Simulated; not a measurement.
Single-point calculation, with input and output: Ni

Ni (Im-3m, 1 atom in the cell), computed with DFT LDA, scalar-relativistic, plane waves, PAW; levels and slopes on a dense k mesh at the converged density, spin-polarised.

The structure derives from a Materials Project entry. Figures and captions count atoms from 1; the log counts them from 0 in places.

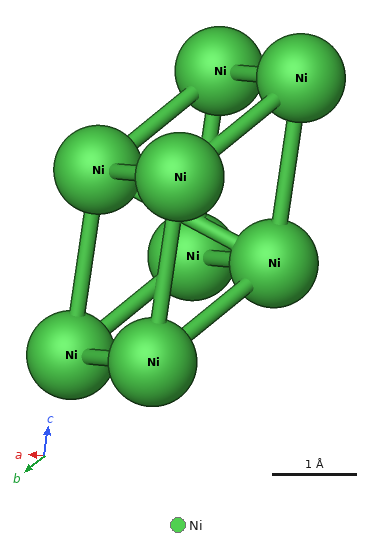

The structure as given in the input (ball-and-stick view of the cell of the calculation, seen at an oblique angle). Near neighbours in the crystal (not all of them lie inside the picture): Ni has 8 Ni at 2.40 Å.

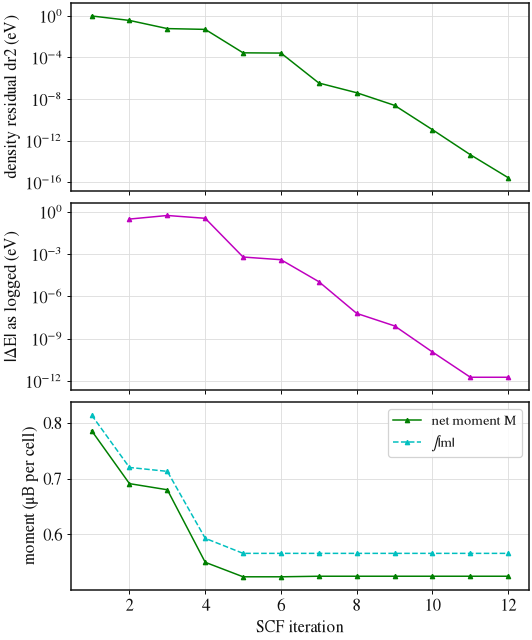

Convergence of the self-consistent field: density residual dr2, size of the energy change and magnetic moment against the SCF iteration. The residual falls at every step. The net moment goes from 0.8 to 0.5 μB per cell.

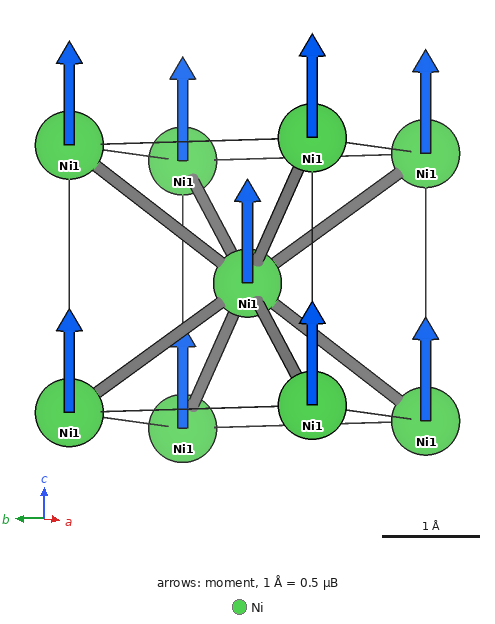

Magnetic moments of the sites as blue arrows (ball-and-stick view of the cell 2 times as large as that of the calculation, set on its symmetry axes, seen at an oblique angle; atoms are numbered from 1 in the order of the input); small moments hardly show. The run is collinear, so the axis drawn is arbitrary. Site moments: Ni1 (0.54 μB). They are counted near the atoms and needn't add up to the moment of the cell.

The input and output of the run follow.

## Input file
```yaml
crystal:
  lattice:
    - [-1.38371547, 1.38371547, 1.38371547]
    - [1.38371547, -1.38371547, 1.38371547]
    - [1.38371547, 1.38371547, -1.38371547]
  atoms:
    - { symbol: Ni, position: [0.0, 0.0, 0.0], spin: 2.0 }
basis:
  ecutwfc: 420
kpoints:
  mp_grid: { grid: [20, 20, 20] }
hamiltonian:
  xc: lda
scf:
  occupations: { method: gaussian, width: 0.05 }
output:
  forces: true
  eigenvalues: true
  eigenstates:
    nscf_kmesh: { grid: [34, 34, 34] }
    top_band: c6
    de_dk: true
    localisation: false
  stress: true
  populations: true
checkpoint:
  write: ck
  compress: false
  write_wavefunctions: false
  write_every: 100000
magnetization:
  spin_polarized: true
```

Run as:
```bash
dft run input.yaml --threads 1 --pin off --max-ram 3072MiB --backend cpu --events-out ev --progress --plain --runs-dir out
```

## Log
```
Engine: dft, aarch64-unknown-linux-gnu
Pseudopotentials: kind: paw
Pseudopotential: Ni, paw, valence charge 18, recommended cutoff 420 eV (normal), Ni.paw
Functional definition: SPW92
  exchange = slater_x
  correlation = pw_c
Crystal: 1 atoms, lattice volume = 10.597 Å³
Basis set: ecut = 420 eV, 201 PW (Γ)
Bands: 14, of which v1, the nominal top of the filled ones, is band 9 counted from 1 (8 counted from 0)
Symmetry: 48 space group operations
Space group: Im-3m (ITA 229), of the structure as read, at distance tolerance 2.2e-5 Å
Magnetic group: BNS 229.140 (UNI 1642), of the structure as read, at distance tolerance 2.2e-5 Å
k-points: 256 of 8000
Non-local potential: Ni, projectors of the file, l = 0: 3, l = 1: 2, l = 2: 3, l = 3: 1
PAW form: soft (Blöchl's): semilocal exchange-correlation on the pseudo side does not see the compensation charge
PAW frozen core: Ni, regenerated for the run's functional, and the local potential with it (the file was generated under x = pbe(κ = 0.804, μ = 0.2195149727645171), c = pbe(β = 0.06672455060314922))
PAW one-centre angular grid: Ni, 590 points (default); XC on 64 Gauss nodes
Initial density: superposition of atomic densities (chi_scale 0.1, normalization cell)
Starting moments: Σ|m| = 2 μB on 1 of 1 site
Initial wavefunctions: pseudopotential atomic-orbital guess
Functional: x = slater, c = lda
SCF iter   1: F=—  HF=-5772.683204 eV  |F-HF|=—  |Δ(HF+E_count)|=         —  Δρ=2.17e-1 (↑2.17e-1 ↓1.05e-1)  dr2=9.56e-1  dr2_m=2.45e0  M=0.786 μB ∫|m|=0.814 μB  β_m=0.30  ethr=3.10e-3  ⟨swp⟩=5.7  Hψ=37259  notcnv=0
Mixer restart at iter 1: flushing history
preconditioner: auto → none  [metal: Δε(μ)=0.002 eV  Ē_g=16.265 eV  σ=0.050 eV  W_gap=0.02  n_scr=0 (ndim 8)  ℏωp=36.1 eV  f_vac=0.000  D(μ)=2.97/eV (n_scr^D=54)]
SCF iter   2: F=—  HF=-5772.387442 eV  |F-HF|=—  |Δ(HF+E_count)|=   2.96e-1  Δρ=1.64e-1 (↑8.87e-2 ↓1.64e-1)  dr2=3.55e-1  dr2_m=1.53e0  M=0.691 μB ∫|m|=0.720 μB  β_m=0.43  ethr=3.10e-3  ⟨swp⟩=2.9  Hψ=16212  notcnv=0  defer=362
SCF iter   3: F=—  HF=-5772.918062 eV  |F-HF|=—  |Δ(HF+E_count)|=   5.31e-1  Δρ=9.10e-2 (↑9.10e-2 ↓6.12e-2)  dr2=5.83e-2  dr2_m=5.57e-1  M=0.680 μB ∫|m|=0.713 μB  β_m=0.62  ethr=1.97e-3  ⟨swp⟩=3.2  Hψ=14921  notcnv=0  defer=348
SCF iter   4: F=—  HF=-5773.252791 eV  |F-HF|=—  |Δ(HF+E_count)|=   3.35e-1  Δρ=2.21e-2 (↑6.04e-3 ↓2.21e-2)  dr2=4.90e-2  dr2_m=7.34e-3  M=0.550 μB ∫|m|=0.593 μB  β_m=0.77  ethr=3.24e-4  ⟨swp⟩=2.0  Hψ=13061  notcnv=0  defer=389
SCF iter   5: F=—  HF=-5773.253394 eV  |F-HF|=—  |Δ(HF+E_count)|=   6.03e-4  Δρ=1.61e-3 (↑1.61e-3 ↓6.65e-4)  dr2=2.74e-4  dr2_m=3.06e-5  M=0.524 μB ∫|m|=0.566 μB  β_m=0.88  ethr=2.72e-4  ⟨swp⟩=2.4  Hψ=11357  notcnv=0  defer=389
SCF iter   6: F=—  HF=-5773.253782 eV  |F-HF|=—  |Δ(HF+E_count)|=   3.89e-4  Δρ=1.11e-3 (↑1.11e-3 ↓9.66e-4)  dr2=2.59e-4  dr2_m=1.57e-6  M=0.524 μB ∫|m|=0.566 μB  β_m=0.94  ethr=1.52e-6  ⟨swp⟩=1.6  Hψ=9758  notcnv=0  defer=389
SCF iter   7: F=—  HF=-5773.253793 eV  |F-HF|=—  |Δ(HF+E_count)|=   1.08e-5  Δρ=6.90e-5 (↑6.90e-5 ↓2.45e-5)  dr2=3.44e-7  dr2_m=1.29e-7  M=0.525 μB ∫|m|=0.566 μB  β_m=0.95  ethr=1.44e-6  ⟨swp⟩=2.4  Hψ=9212  notcnv=0  defer=389
SCF iter   8: F=—  HF=-5773.253793 eV  |F-HF|=—  |Δ(HF+E_count)|=   6.10e-8  Δρ=2.77e-5 (↑2.77e-5 ↓4.66e-6)  dr2=4.00e-8  dr2_m=2.23e-8  M=0.525 μB ∫|m|=0.566 μB  β_m=0.91  ethr=1.91e-9  ⟨swp⟩=2.1  Hψ=9644  notcnv=0  defer=389
SCF iter   9: F=—  HF=-5773.253793 eV  |F-HF|=—  |Δ(HF+E_count)|=   7.91e-9  Δρ=6.01e-6 (↑6.01e-6 ↓1.26e-6)  dr2=2.45e-9  dr2_m=8.39e-10  M=0.525 μB ∫|m|=0.566 μB  β_m=0.96  ethr=2.22e-10  ⟨swp⟩=1.3  Hψ=7774  notcnv=0  defer=389
SCF iter  10: F=—  HF=-5773.253793 eV  |F-HF|=—  |Δ(HF+E_count)|=  1.12e-10  Δρ=3.71e-7 (↑3.71e-7 ↓1.12e-7)  dr2=1.12e-11  dr2_m=3.15e-12  M=0.525 μB ∫|m|=0.566 μB  β_m=0.91  ethr=1.36e-11  ⟨swp⟩=2.2  Hψ=9552  notcnv=0  defer=389
SCF iter  11: F=—  HF=-5773.253793 eV  |F-HF|=—  |Δ(HF+E_count)|=  1.82e-12  Δρ=5.14e-8 (↑2.79e-8 ↓5.14e-8)  dr2=4.44e-14  dr2_m=1.49e-13  M=0.525 μB ∫|m|=0.566 μB  β_m=0.96  ethr=1.00e-12  ⟨swp⟩=1.0  Hψ=7226  notcnv=0  defer=389
SCF iter  12: F=-5773.253793 eV  HF=-5773.253793 eV  |F-HF|=0.00e0  |Δ(HF+E_count)|=  1.82e-12  Δρ=7.81e-9 (↑5.54e-9 ↓7.81e-9)  dr2=2.74e-16  dr2_m=4.18e-15  M=0.525 μB ∫|m|=0.566 μB  ethr=1.00e-12  ⟨swp⟩=6.0  Hψ=30112  notcnv=0
SCF 1 converged in 12 iterations: F = -5773.253793 eV  dr2 = 2.74e-16
  greatest PAW one-centre occupation: 1.002 electrons in one spin orbital (limit 2), on the Ni atom at site 0 (counted from 0), in its partial waves of l = 1
NSCF: frozen V_eff on 1059 k-points
SCF converged after 12 iterations
Magnetization: 0.5252 μB (9.2626 up, 8.7374 down)
Absolute magnetization: 0.5669 μB (∫|ρ↑−ρ↓|, with the PAW one-centre terms)
Spin contamination: 0.0030 ħ² per cell (⟨S²⟩ above its minimum at these occupations)
Per-site moments (μB) at R_I (Å): [(0.5445388930491522, 0.9886245176193575)]
Free energy (F): -5773.253793 eV
Harris-Foulkes:  -5773.253793 eV  (|F-HF|=0.00e0)
Internal energy: -5773.251837 eV  (E = F + TS)
E sigma→0 (E₀):  -5773.252815 eV
Entropy (-TS):   -0.001956 eV (-1.956 meV/atom)
Fermi energy:    18.180571 eV
--- Per-component energies (eV) ---
  E_band       = -277.162624
  E_kinetic    = 283.616424
  E_local      = -3397.183671  (includes V_loc(G=0)·N_el)
  E_nonlocal   = 639.094977
  E_hartree    = 1416.430078
  E_xc         = -84.741064
  E_vxc        = -109.702190  (∫ρ·V_xc dr)
  E_paw        = -1563.294733  (= ΣΔE_a)
  E_vpaw       = -525.848891  (= ΣTr[D̂ρ^β])
  E_aug_tail   = 0.000570  (compensation charges beyond the density's cutoff)
  E_ewald      = -3067.608538
  E_core_change = 0.434120  (= ΣΔE_core)
  E_smearing   = -0.001956  (= −TS)
  E_closure    = 0.000000  (closes the sum)
  Σ components = -5773.253793   (vs F -5773.253793, Δ=0.00e0)
--- Forces (eV/Å), atoms counted from 1 ---
  atom   1  Ni     0.00000000     0.00000000    -0.00000000
  max |Σ_I F_I| component: 1.23e-31 eV/Å
--- Stress (GPa, compression-positive) ---
      -10.517717      -0.000000       0.000000
       -0.000000     -10.517717      -0.000000
        0.000000       0.000000     -10.517717
  P = ⅓ Tr σ = -10.5177 GPa (-105.177 kbar)
--- Band table (eV; the first three rows and the last of 512) ---
  k-point 0 ↑: bands = ["-84.3769", "-45.0442", "-45.0442", "-45.0442", "9.0195", "15.8494", "15.8494", "15.8494", "17.3291", "17.3291", "44.7462", "44.7462", "44.7462", "49.6302"]
  k-point 1 ↑: bands = ["-84.3759", "-45.0505", "-45.0463", "-45.0441", "9.1254", "15.8243", "15.8479", "15.8992", "17.3031", "17.3310", "43.8618", "44.5565", "44.5947", "48.8314"]
  k-point 2 ↑: bands = ["-84.3728", "-45.0688", "-45.0527", "-45.0440", "9.4393", "15.7519", "15.8393", "16.0457", "17.2362", "17.3373", "41.8130", "43.8876", "44.2226", "47.2573"]
  k-point 255 ↓: bands = ["-83.6468", "-44.6024", "-44.6024", "-44.6024", "14.1780", "14.1780", "18.6407", "18.6407", "18.6407", "28.0793", "28.0793", "28.0793", "34.3038", "34.3038"]
--- Löwdin populations: 1 site ---
  site symbol       q [e]    m [muB]
     0     Ni     17.7814     0.5422
  spilling = 0.012142 (of n_electrons = 18.000000)
--- Fermi surface from the table of eigenstates, both spin states counted (twice the sheets' area in a run without spin) ---
  How far the three rows differ hints at the mesh's error and does not bound it.
  reading                E - E_F (eV)   area (Å⁻²)  resistivity times mean free path along x, y, z (Ω·m²), under one mean free path over the surface
  by tetrahedra               -0.0129       68.165  4.4849e-16  4.4849e-16  4.4849e-16
  by the states' slopes       -0.0153       68.604  4.4562e-16  4.4562e-16  4.4562e-16
  on every second point       -0.0057       64.475  4.7416e-16  4.7416e-16  4.7416e-16
```

## Summary

- outcome: converged
- space group (tolerance 0.01 Å): Im-3m (229)
- electrons treated: 18
- free energy: −5773.2538 eV
- Fermi energy: 18.181 eV
- net moment of the cell: 0.53 μB
- integrated absolute moment: 0.57 μB
- pressure: −10.52 GPa
- largest force (length of the vector): under 0.001 eV/Å
- hardware: 1 thread of Arm Neoverse V1, 24 GiB of memory available, shared host
- wall time: 24 s
- peak memory: 0.4 GiB

## Remarks

The cell is under a tension of 10.5 GPa at this level, so it is not at its volume of zero pressure.
